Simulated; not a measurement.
## LaHf₅Si₆O₂₄: geometry relaxation (part 1 of 4)

System: LaHf₅Si₆O₂₄ (defect cell, 36 atoms in the cell).
Method: DFT PBE, scalar-relativistic, plane waves, PAW, spin-polarised.

The structure derives from a Materials Project entry. It belongs to a series of runs on one base structure; here: La_Hf, charge +0, atoms relaxed at the host's cell.

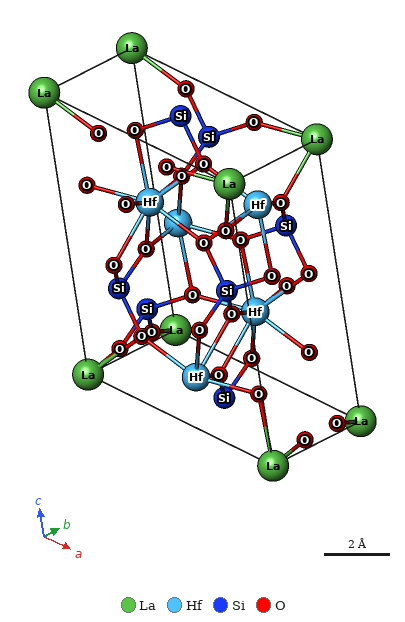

*The structure as given in the input (ball-and-stick view of the cell of the calculation, seen slightly off an axis).*

Key numbers

- outcome: converged
- electrons treated: 309
- free energy: −102339.9001 eV
- Fermi energy: 9.822 eV
- gap on the k-point mesh: none (metallic)
- net moment of the cell: 1.00 μB
- integrated absolute moment: 1.11 μB
- final volume: 398.38 Å³
- largest force (length of the vector) at the end: 0.011 eV/Å
- hardware: 8 threads of Arm Neoverse V2, 24 GiB of memory available, shared host
- wall time: 51 s (CPU time 6.5 min)
- peak memory: 2.5 GiB

Remarks

The electronic state found may not be the lowest one. Spin–orbit coupling is left out, which matters for Hf. The k-point mesh may be coarse for a cell of this size, so the results may not be converged.

Input
```yaml
crystal:
  lattice:
    - [6.6449050361, 0.0, 0.0]
    - [0.0, -6.6449050361, 0.0]
    - [-3.322452518, 3.322452518, -9.0224219457]
  atoms:
    - { symbol: La, position: [0.0, 1.0, 0.0], spin: 0.111 }
    - { symbol: Hf, position: [0.3333333333, 0.3333333333, 0.6666666667] }
    - { symbol: Hf, position: [0.6666666667, 0.6666666667, 0.3333333333] }
    - { symbol: Hf, position: [0.25, 0.75, 0.5] }
    - { symbol: Hf, position: [0.5833333333, 0.0833333333, 0.1666666667] }
    - { symbol: Hf, position: [0.9166666667, 0.4166666667, 0.8333333333] }
    - { symbol: Si, position: [0.75, 0.25, 0.5] }
    - { symbol: Si, position: [0.0833333333, 0.5833333333, 0.1666666667] }
    - { symbol: Si, position: [0.4166666667, 0.9166666667, 0.8333333333] }
    - { symbol: Si, position: [0.1666666667, 0.1666666667, 0.3333333333] }
    - { symbol: Si, position: [0.5, 0.5, 1.0] }
    - { symbol: Si, position: [0.8333333333, 0.8333333333, 0.6666666667] }
    - { symbol: O, position: [0.8936870352, 0.0778960995, 0.7873740704], spin: 0.111 }
    - { symbol: O, position: [0.2270203685, 0.4112294328, 0.4540407371] }
    - { symbol: O, position: [0.5603537019, 0.7445627661, 0.1207074037] }
    - { symbol: O, position: [0.9945627661, 0.3103537019, 0.6207074037] }
    - { symbol: O, position: [0.3278960995, 0.6436870352, 0.2873740704] }
    - { symbol: O, position: [0.6612294328, 0.9770203685, 0.9540407371], spin: 0.111 }
    - { symbol: O, position: [0.6261446376, 0.3103537019, 0.6207074037] }
    - { symbol: O, position: [0.9594779709, 0.6436870352, 0.2873740704] }
    - { symbol: O, position: [0.2928113043, 0.9770203685, 0.9540407371], spin: 0.111 }
    - { symbol: O, position: [0.2270203685, 0.0428113043, 0.4540407371] }
    - { symbol: O, position: [0.5603537019, 0.3761446376, 0.1207074037] }
    - { symbol: O, position: [0.8936870352, 0.7094779709, 0.7873740704], spin: 0.111 }
    - { symbol: O, position: [0.5887705672, 0.7729796315, 0.5459592629] }
    - { symbol: O, position: [0.9221039005, 0.1063129648, 0.2126259296], spin: 0.111 }
    - { symbol: O, position: [0.2554372339, 0.4396462981, 0.8792925963] }
    - { symbol: O, position: [0.6896462981, 0.0054372339, 0.3792925963] }
    - { symbol: O, position: [0.0229796315, 0.3387705672, 0.0459592629], spin: 0.111 }
    - { symbol: O, position: [0.3563129648, 0.6721039005, 0.7126259296] }
    - { symbol: O, position: [0.6896462981, 0.3738553624, 0.3792925963] }
    - { symbol: O, position: [0.0229796315, 0.7071886957, 0.0459592629], spin: 0.111 }
    - { symbol: O, position: [0.3563129648, 0.0405220291, 0.7126259296] }
    - { symbol: O, position: [0.2905220291, 0.1063129648, 0.2126259296], spin: 0.111 }
    - { symbol: O, position: [0.6238553624, 0.4396462981, 0.8792925963] }
    - { symbol: O, position: [0.9571886957, 0.7729796315, 0.5459592629] }
  host:
    lattice:
      - [-3.322452518, 3.322452518, 3.0074739819]
      - [3.322452518, -3.322452518, 3.0074739819]
      - [3.322452518, 3.322452518, -3.0074739819]
    atoms:
      - { symbol: Hf, position: [0.0, 0.0, 0.0] }
      - { symbol: Hf, position: [0.75, 0.25, 0.5] }
      - { symbol: Si, position: [0.25, 0.75, 0.5] }
      - { symbol: Si, position: [0.5, 0.5, 0.0] }
      - { symbol: O, position: [0.1347298301, 0.3189388944, 0.8157909357] }
      - { symbol: O, position: [0.0689388944, 0.7531479587, 0.6842090643] }
      - { symbol: O, position: [0.0689388944, 0.3847298301, 0.3157909357] }
      - { symbol: O, position: [0.5031479587, 0.3189388944, 0.1842090643] }
      - { symbol: O, position: [0.6810611056, 0.4968520413, 0.8157909357] }
      - { symbol: O, position: [0.6152701699, 0.9310611056, 0.6842090643] }
      - { symbol: O, position: [0.2468520413, 0.9310611056, 0.3157909357] }
      - { symbol: O, position: [0.6810611056, 0.8652701699, 0.1842090643] }
basis:
  ecutwfc: 420
  xc_grid: 2
kpoints:
  mp_grid: { grid: [2, 2, 2], shift: [0.0, 0.0, 0.0] }
hamiltonian:
  xc: pbe
scf:
  occupations: { method: gaussian, width: 0.02 }
  lower_state_search: "off"
output:
  forces: true
  stress: false
  eigenvalues: true
  populations: true
  charged_corrections:
    defect_position: [0.0, 1.0, 0.0]
    epsilon: [[12.6894, 0.0, 0.0], [0.0, 12.6894, 0.0], [0.0, 0.0, 12.4844]]
  write_density: true
  write_potential: true
  elf: true
  volumetric_format: npy
magnetization:
  spin_polarized: true
relax:
  adjacent_minimum: "off"
  f_tol: 0.03
  max_steps: 40
```

Command:
```bash
dft run input.yaml --threads 8 --pin off --max-ram 16384MiB --backend cpu --events-out ev --progress --plain --runs-dir out
```

What the program printed
```
La: projections on atomic orbitals take those of the free atom [Kr 4d10] 4f0 5s2 5p6 5d1 6s2, of charge +0.00 (hamiltonian.pseudopotentials.projection_atoms); the dataset's partial waves leave at most 1.9e-5 of an orbital's norm unspanned inside its sphere
Engine: dft, aarch64-unknown-linux-gnu
Pseudopotentials: kind: paw
Pseudopotential: La, paw, valence charge 11, recommended cutoff 420 eV (normal), La.paw
Pseudopotential: Hf, paw, valence charge 26, recommended cutoff 420 eV (normal), Hf.paw
Pseudopotential: Si, paw, valence charge 4, recommended cutoff 420 eV (normal), Si.paw
Pseudopotential: O, paw, valence charge 6, recommended cutoff 420 eV (normal), O.paw
Functional definition: PBE
  parameter kappa = 0.804
  parameter beta = 0.06672455060314922
  exchange = pbe_x(kappa = kappa, mu = beta*pi^2/3)
  correlation = pbe_c(beta = beta)
Crystal: 36 atoms, lattice volume = 398.383 Å³
Basis set: ecut = 420 eV, 7671 PW (Γ), exchange–correlation on 90×90×144 points (8 copies of the dense FFT grid, shifted against one another)
Bands: 191, of which v1, the nominal top of the filled ones, is band 155 counted from 1 (154 counted from 0)
Symmetry: 8 space group operations
Space group: I-4m2 (ITA 119), of the structure as read, at distance tolerance 7.4e-5 Å
Magnetic group: BNS 119.315 (UNI 975), of the structure as read, at distance tolerance 7.4e-5 Å
k-points: 4 of 8
Non-local potential: La, projectors of the file, l = 0: 3, l = 1: 2, l = 2: 2, l = 3: 3
Non-local potential: Hf, projectors of the file, l = 0: 3, l = 1: 2, l = 2: 2, l = 3: 3
Non-local potential: Si, projectors of the file, l = 0: 2, l = 1: 2, l = 2: 2
Non-local potential: O, projectors of the file, l = 0: 2, l = 1: 2, l = 2: 1
PAW form: soft (Blöchl's): semilocal exchange-correlation on the pseudo side does not see the compensation charge
PAW one-centre angular grid: La, 590 points (default); XC on 64 Gauss nodes
PAW one-centre angular grid: Hf, 590 points (default); XC on 64 Gauss nodes
PAW one-centre angular grid: Si, 110 points (default); XC on 64 Gauss nodes
PAW one-centre angular grid: O, 110 points (default); XC on 64 Gauss nodes
Initial density: superposition of atomic densities (chi_scale 0.1, normalization cell, long waves kept (reshape's long-wave potential 0.23 eV rms))
Starting moments: Σ|m| = 0.999 μB on 9 of 36 sites
Initial wavefunctions: pseudopotential atomic-orbital guess
Functional: x = pbe(κ = 0.804, μ = 0.2195149727645171), c = pbe(β = 0.06672455060314922)
SCF iter   1: F=—  HF=-102362.075532 eV  |F-HF|=—  |Δ(HF+E_count)|=         —  Δρ=5.15e-2 (↑5.13e-2 ↓5.15e-2)  dr2=7.81e1  dr2_m=3.67e-2  M=0.859 μB ∫|m|=0.933 μB  β_m=0.30  ethr=3.10e-3  ⟨swp⟩=6.0  Hψ=5131  notcnv=0  defer=110
preconditioner: auto → Kerker (q_TF=auto, 2.615 Å⁻¹)  [metal: Δε(μ)=0.006 eV  Ē_g=14.841 eV  σ=0.020 eV  W_gap=0.18  n_scr=118 (ndim 8)  ℏωp=30.5 eV  f_vac=0.000  D(μ)=22.57/eV (n_scr^D=212)]
spin=Collinear: Kerker preconditioning applied to the charge; magnetization (m = ρ↑ − ρ↓) channel mixes plain (no charge-response kernel on spin).
SCF iter   2: F=—  HF=-102351.575482 eV  |F-HF|=—  |Δ(HF+E_count)|=    1.05e1  Δρ=3.72e-2 (↑3.72e-2 ↓3.71e-2)  dr2=4.27e1  dr2_m=5.16e-2  M=0.995 μB ∫|m|=1.069 μB  β_m=0.30  ethr=3.10e-3  ⟨swp⟩=2.5  Hψ=3022  notcnv=0  defer=232
preconditioner: auto → Resta (q_TF=auto, 2.615 Å⁻¹)  ε∞=5.3  [insulator: Δε(μ)=0.070 eV  Ē_g=14.735 eV  σ=0.020 eV  W_gap=0.99  n_scr=118 (ndim 8)  ℏωp=30.5 eV  f_vac=0.000  D(μ)=0.90/eV (n_scr^D=0)  ε∞_Penn≈5.3]
spin=Collinear: Resta preconditioning applied to the charge; magnetization (m = ρ↑ − ρ↓) channel mixes plain (no charge-response kernel on spin).
SCF iter   3: F=—  HF=-102338.610296 eV  |F-HF|=—  |Δ(HF+E_count)|=    1.30e1  Δρ=1.16e-2 (↑1.16e-2 ↓1.14e-2)  dr2=3.76e0  dr2_m=3.32e-2  M=1.000 μB ∫|m|=1.076 μB  β_m=0.30  ethr=3.10e-3  ⟨swp⟩=5.0  Hψ=2729  notcnv=0  defer=232
SCF iter   4: F=—  HF=-102337.697686 eV  |F-HF|=—  |Δ(HF+E_count)|=   9.13e-1  Δρ=8.90e-3 (↑8.87e-3 ↓8.90e-3)  dr2=8.47e-1  dr2_m=2.03e-2  M=1.000 μB ∫|m|=1.081 μB  β_m=0.30  ethr=1.22e-3  ⟨swp⟩=3.0  Hψ=2688  notcnv=0  defer=240
SCF iter   5: F=—  HF=-102338.156078 eV  |F-HF|=—  |Δ(HF+E_count)|=   4.58e-1  Δρ=4.11e-3 (↑4.11e-3 ↓4.03e-3)  dr2=2.03e-1  dr2_m=1.20e-2  M=1.000 μB ∫|m|=1.086 μB  β_m=0.30  ethr=2.74e-4  ⟨swp⟩=2.8  Hψ=2586  notcnv=0  defer=240
SCF iter   6: F=—  HF=-102338.124077 eV  |F-HF|=—  |Δ(HF+E_count)|=   3.20e-2  Δρ=2.85e-3 (↑2.85e-3 ↓2.76e-3)  dr2=9.83e-2  dr2_m=6.63e-3  M=1.000 μB ∫|m|=1.090 μB  β_m=0.30  ethr=6.58e-5  ⟨swp⟩=2.1  Hψ=2577  notcnv=0  defer=240
SCF iter   7: F=—  HF=-102338.069739 eV  |F-HF|=—  |Δ(HF+E_count)|=   5.43e-2  Δρ=1.50e-3 (↑1.46e-3 ↓1.50e-3)  dr2=6.78e-3  dr2_m=3.59e-3  M=1.000 μB ∫|m|=1.094 μB  β_m=0.30  ethr=3.18e-5  ⟨swp⟩=3.0  Hψ=2226  notcnv=0  defer=240
Mixer restart at iter 7: flushing history
spin-set hold released at iteration 7 (site moments contracting): the magnetisation degrees of freedom join the quasi-Newton model from the next iteration; the mixer history was flushed
SCF iter   8: F=—  HF=-102338.081609 eV  |F-HF|=—  |Δ(HF+E_count)|=   1.19e-2  Δρ=1.21e-3 (↑1.15e-3 ↓1.21e-3)  dr2=5.45e-3  dr2_m=2.14e-3  M=1.000 μB ∫|m|=1.097 μB  β_m=0.65  ethr=2.19e-6  ⟨swp⟩=2.8  Hψ=2755  notcnv=0  defer=240
SCF iter   9: F=—  HF=-102338.097226 eV  |F-HF|=—  |Δ(HF+E_count)|=   1.56e-2  Δρ=2.13e-4 (↑2.13e-4 ↓1.66e-4)  dr2=3.13e-4  dr2_m=4.64e-5  M=1.000 μB ∫|m|=1.104 μB  β_m=0.61  ethr=1.76e-6  ⟨swp⟩=2.0  Hψ=2570  notcnv=0  defer=240
SCF iter  10: F=—  HF=-102338.096106 eV  |F-HF|=—  |Δ(HF+E_count)|=   1.12e-3  Δρ=1.19e-4 (↑1.19e-4 ↓1.18e-4)  dr2=1.57e-4  dr2_m=2.90e-6  M=1.000 μB ∫|m|=1.106 μB  β_m=0.63  ethr=1.01e-7  ⟨swp⟩=3.0  Hψ=2667  notcnv=0  defer=240
SCF iter  11: F=—  HF=-102338.096215 eV  |F-HF|=—  |Δ(HF+E_count)|=   1.09e-4  Δρ=4.83e-5 (↑3.89e-5 ↓4.83e-5)  dr2=3.55e-5  dr2_m=1.32e-6  M=1.000 μB ∫|m|=1.106 μB  β_m=0.82  ethr=5.07e-8  ⟨swp⟩=2.0  Hψ=2463  notcnv=0  defer=240
SCF iter  12: F=-102338.096235 eV  HF=-102338.096239 eV  |F-HF|=3.74e-6  |Δ(HF+E_count)|=   2.42e-5  Δρ=3.22e-5 (↑3.22e-5 ↓3.13e-5)  dr2=1.31e-5  dr2_m=8.33e-8  M=1.000 μB ∫|m|=1.106 μB  ethr=7.28e-9  ⟨swp⟩=17.8  Hψ=16604  notcnv=0
SCF 1 converged in 12 iterations: F = -102338.096235 eV  dr2 = 1.31e-5
  greatest PAW one-centre occupation: 0.999 electrons in one spin orbital (limit 2), on the Hf atom at site 3 (counted from 0), in its partial waves of l = 0
relax step   1: F+E_penalty+E_count = -102338.09623541 eV  Δ(F+E_penalty+E_count) = +0.000e0 eV  max|allowed force component| = 3.846e0 eV/Å  Δτ_max = 0.0000 Å  (12 SCF iters, dr2 threshold 2.25e-5 eV, accepted)
Initial density: handed on by an earlier stage of this run
Starting moments: Σ|m| = 0.999 μB on 9 of 36 sites; this step starts from the density that it was given
Initial wavefunctions: those handed on with the density
iter 1 solved again at ethr=1.90e-4 eV; its pass at ethr=3.10e-3 eV (dr2=5.88e-1 eV) is discarded
SCF iter   1: F=—  HF=-102339.759039 eV  |F-HF|=—  |Δ(HF+E_count)|=         —  Δρ=8.25e-3 (↑8.12e-3 ↓8.25e-3)  dr2=5.88e-1  dr2_m=2.19e-2  M=1.000 μB ∫|m|=1.108 μB  β_m=0.30  ethr=1.90e-4  ⟨swp⟩=1.0  Hψ=6162  notcnv=0  defer=229
preconditioner: auto → Resta (q_TF=auto, 2.615 Å⁻¹)  ε∞=4.5  [insulator: Δε(μ)=0.295 eV  Ē_g=17.110 eV  σ=0.020 eV  W_gap=1.00  n_scr=118 (ndim 8)  ℏωp=32.2 eV  f_vac=0.047  D(μ)=0.00/eV (n_scr^D=0)  ε∞_Penn≈4.5]
spin=Collinear: Resta preconditioning applied to the charge; magnetization (m = ρ↑ − ρ↓) channel mixes plain (no charge-response kernel on spin).
SCF iter   2: F=—  HF=-102339.699512 eV  |F-HF|=—  |Δ(HF+E_count)|=   5.95e-2  Δρ=5.90e-3 (↑5.76e-3 ↓5.90e-3)  dr2=2.87e-1  dr2_m=1.16e-2  M=1.000 μB ∫|m|=1.109 μB  β_m=0.63  ethr=1.90e-4  ⟨swp⟩=2.2  Hψ=1315  notcnv=0  defer=229
SCF iter   3: F=—  HF=-102339.664578 eV  |F-HF|=—  |Δ(HF+E_count)|=   3.49e-2  Δρ=1.08e-3 (↑1.01e-3 ↓1.08e-3)  dr2=1.42e-2  dr2_m=1.98e-4  M=1.000 μB ∫|m|=1.111 μB  β_m=0.64  ethr=9.29e-5  ⟨swp⟩=3.1  Hψ=2540  notcnv=0  defer=251
SCF iter   4: F=—  HF=-102339.663680 eV  |F-HF|=—  |Δ(HF+E_count)|=   8.98e-4  Δρ=4.76e-4 (↑3.74e-4 ↓4.76e-4)  dr2=2.44e-3  dr2_m=3.66e-5  M=1.000 μB ∫|m|=1.112 μB  β_m=0.68  ethr=4.60e-6  ⟨swp⟩=2.0  Hψ=2601  notcnv=0  defer=254
SCF iter   5: F=—  HF=-102339.663742 eV  |F-HF|=—  |Δ(HF+E_count)|=   6.11e-5  Δρ=2.12e-4 (↑1.76e-4 ↓2.12e-4)  dr2=5.53e-4  dr2_m=4.62e-6  M=1.000 μB ∫|m|=1.113 μB  β_m=0.65  ethr=7.88e-7  ⟨swp⟩=2.0  Hψ=2353  notcnv=0  defer=254
iter 6 did not close the SCF: its close was put off for a magnetic moment that had not settled (scf_convergence_deferred on its scf_iter line)
SCF iter   6: F=-102339.663751 eV  HF=-102339.663740 eV  |F-HF|=1.08e-5  |Δ(HF+E_count)|=   1.44e-6  Δρ=7.75e-5 (↑6.34e-5 ↓7.75e-5)  dr2=6.94e-5  dr2_m=1.80e-6  M=1.000 μB ∫|m|=1.113 μB  β_m=0.77  ethr=3.24e-8  ⟨swp⟩=16.9  Hψ=14828  notcnv=0
SCF iter   7: F=-102339.663770 eV  HF=-102339.663771 eV  |F-HF|=6.77e-7  |Δ(HF+E_count)|=   3.05e-5  Δρ=2.44e-5 (↑2.33e-5 ↓2.44e-5)  dr2=7.95e-6  dr2_m=2.58e-8  M=1.000 μB ∫|m|=1.113 μB  ethr=2.24e-8  ⟨swp⟩=9.0  Hψ=12194  notcnv=0
SCF 2 converged in 7 iterations: F = -102339.663770 eV  dr2 = 7.95e-6
[... from here on the iterations of each SCF are left out, up to the last one ...]
relax step   2: F+E_penalty+E_count = -102339.66376993 eV  Δ(F+E_penalty+E_count) = -1.568e0 eV  max|allowed force component| = 9.650e-1 eV/Å  Δτ_max = 0.1954 Å  (7 SCF iters, dr2 threshold 1.00e-4 eV, accepted)
preconditioner: auto → Resta (q_TF=auto, 2.615 Å⁻¹)  ε∞=4.6  [insulator: Δε(μ)=0.352 eV  Ē_g=17.021 eV  σ=0.020 eV  W_gap=1.00  n_scr=118 (ndim 8)  ℏωp=32.2 eV  f_vac=0.045  D(μ)=0.00/eV (n_scr^D=0)  ε∞_Penn≈4.6]
spin=Collinear: Resta preconditioning applied to the charge; magnetization (m = ρ↑ − ρ↓) channel mixes plain (no charge-response kernel on spin).
SCF 3 converged in 6 iterations: F = -102339.865894 eV  dr2 = 6.16e-6
relax step   3: F+E_penalty+E_count = -102339.86589412 eV  Δ(F+E_penalty+E_count) = -2.021e-1 eV  max|allowed force component| = 4.060e-1 eV/Å  Δτ_max = 0.0434 Å  (6 SCF iters, dr2 threshold 5.82e-5 eV, accepted)
preconditioner: auto → Resta (q_TF=auto, 2.615 Å⁻¹)  ε∞=4.6  [insulator: Δε(μ)=0.347 eV  Ē_g=16.984 eV  σ=0.020 eV  W_gap=1.00  n_scr=118 (ndim 8)  ℏωp=32.2 eV  f_vac=0.045  D(μ)=0.00/eV (n_scr^D=0)  ε∞_Penn≈4.6]
spin=Collinear: Resta preconditioning applied to the charge; magnetization (m = ρ↑ − ρ↓) channel mixes plain (no charge-response kernel on spin).
SCF 4 converged in 6 iterations: F = -102339.873546 eV  dr2 = 2.84e-6
relax step   4: F+E_penalty+E_count = -102339.87354586 eV  Δ(F+E_penalty+E_count) = -7.652e-3 eV  max|allowed force component| = 7.932e-1 eV/Å  Δτ_max = 0.0186 Å  (6 SCF iters, dr2 threshold 1.04e-5 eV, accepted)
preconditioner: auto → Resta (q_TF=auto, 2.615 Å⁻¹)  ε∞=4.6  [insulator: Δε(μ)=0.343 eV  Ē_g=16.987 eV  σ=0.020 eV  W_gap=1.00  n_scr=118 (ndim 8)  ℏωp=32.2 eV  f_vac=0.045  D(μ)=0.00/eV (n_scr^D=0)  ε∞_Penn≈4.6]
spin=Collinear: Resta preconditioning applied to the charge; magnetization (m = ρ↑ − ρ↓) channel mixes plain (no charge-response kernel on spin).
SCF 5 converged in 4 iterations: F = -102339.899524 eV  dr2 = 4.64e-5
relax step   5: F+E_penalty+E_count = -102339.89952421 eV  Δ(F+E_penalty+E_count) = -2.598e-2 eV  max|allowed force component| = 4.683e-2 eV/Å  Δτ_max = 0.0148 Å  (4 SCF iters, dr2 threshold 1.00e-4 eV, accepted)
preconditioner: auto → Resta (q_TF=auto, 2.615 Å⁻¹)  ε∞=4.6  [insulator: Δε(μ)=0.344 eV  Ē_g=16.982 eV  σ=0.020 eV  W_gap=1.00  n_scr=118 (ndim 8)  ℏωp=32.2 eV  f_vac=0.045  D(μ)=0.00/eV (n_scr^D=0)  ε∞_Penn≈4.6]
spin=Collinear: Resta preconditioning applied to the charge; magnetization (m = ρ↑ − ρ↓) channel mixes plain (no charge-response kernel on spin).
SCF 6 converged in 5 iterations: F = -102339.899537 eV  dr2 = 1.48e-8
relax step   6: F+E_penalty+E_count = -102339.89953684 eV  Δ(F+E_penalty+E_count) = -1.263e-5 eV  max|allowed force component| = 4.728e-2 eV/Å  Δτ_max = 0.0000 Å  (5 SCF iters, accepted)
SCF iter   1: F=—  HF=-102339.900104 eV  |F-HF|=—  |Δ(HF+E_count)|=         —  Δρ=1.92e-4 (↑1.48e-4 ↓1.92e-4)  dr2=3.66e-4  dr2_m=1.72e-5  M=1.000 μB ∫|m|=1.108 μB  β_m=0.30  ethr=3.54e-6  ⟨swp⟩=2.0  Hψ=2525  notcnv=0  defer=208
preconditioner: auto → Resta (q_TF=auto, 2.615 Å⁻¹)  ε∞=4.6  [insulator: Δε(μ)=0.339 eV  Ē_g=16.980 eV  σ=0.020 eV  W_gap=1.00  n_scr=118 (ndim 8)  ℏωp=32.2 eV  f_vac=0.045  D(μ)=0.00/eV (n_scr^D=0)  ε∞_Penn≈4.6]
spin=Collinear: Resta preconditioning applied to the charge; magnetization (m = ρ↑ − ρ↓) channel mixes plain (no charge-response kernel on spin).
SCF iter   2: F=—  HF=-102339.900057 eV  |F-HF|=—  |Δ(HF+E_count)|=   4.69e-5  Δρ=1.16e-4 (↑1.06e-4 ↓1.16e-4)  dr2=1.47e-4  dr2_m=6.25e-6  M=1.000 μB ∫|m|=1.108 μB  β_m=0.52  ethr=1.18e-7  ⟨swp⟩=1.2  Hψ=1762  notcnv=0  defer=211
SCF iter   3: F=—  HF=-102339.900031 eV  |F-HF|=—  |Δ(HF+E_count)|=   2.59e-5  Δρ=4.50e-5 (↑3.42e-5 ↓4.50e-5)  dr2=1.98e-5  dr2_m=7.67e-7  M=1.000 μB ∫|m|=1.109 μB  β_m=0.55  ethr=4.75e-8  ⟨swp⟩=2.1  Hψ=2426  notcnv=0  defer=211
SCF iter   4: F=—  HF=-102339.900100 eV  |F-HF|=—  |Δ(HF+E_count)|=   6.92e-5  Δρ=1.03e-5 (↑9.82e-6 ↓1.03e-5)  dr2=9.85e-7  dr2_m=8.18e-9  M=1.000 μB ∫|m|=1.109 μB  β_m=0.70  ethr=6.39e-9  ⟨swp⟩=2.0  Hψ=2365  notcnv=0  defer=211
SCF iter   5: F=-102339.900100 eV  HF=-102339.900100 eV  |F-HF|=2.07e-8  |Δ(HF+E_count)|=   8.08e-8  Δρ=2.78e-6 (↑2.68e-6 ↓2.78e-6)  dr2=8.96e-8  dr2_m=3.52e-10  M=1.000 μB ∫|m|=1.109 μB  ethr=3.24e-11  ⟨swp⟩=11.0  Hψ=11742  notcnv=0
SCF 7 converged in 5 iterations: F = -102339.900100 eV  dr2 = 8.96e-8
relax step   7: F+E_penalty+E_count = -102339.90010013 eV  Δ(F+E_penalty+E_count) = -5.633e-4 eV  max|allowed force component| = 1.066e-2 eV/Å  Δτ_max = 0.0033 Å  (5 SCF iters, accepted)
```

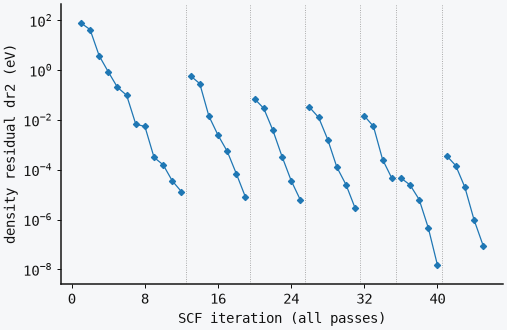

*Convergence of the self-consistent field: density residual dr2 against the SCF iteration. The dotted lines part the SCF passes of the relaxation: geometry steps, rejected trials and re-solves on a re-selected basis.*

The 7 passes take 4 to 12 iterations each, 45 in all.
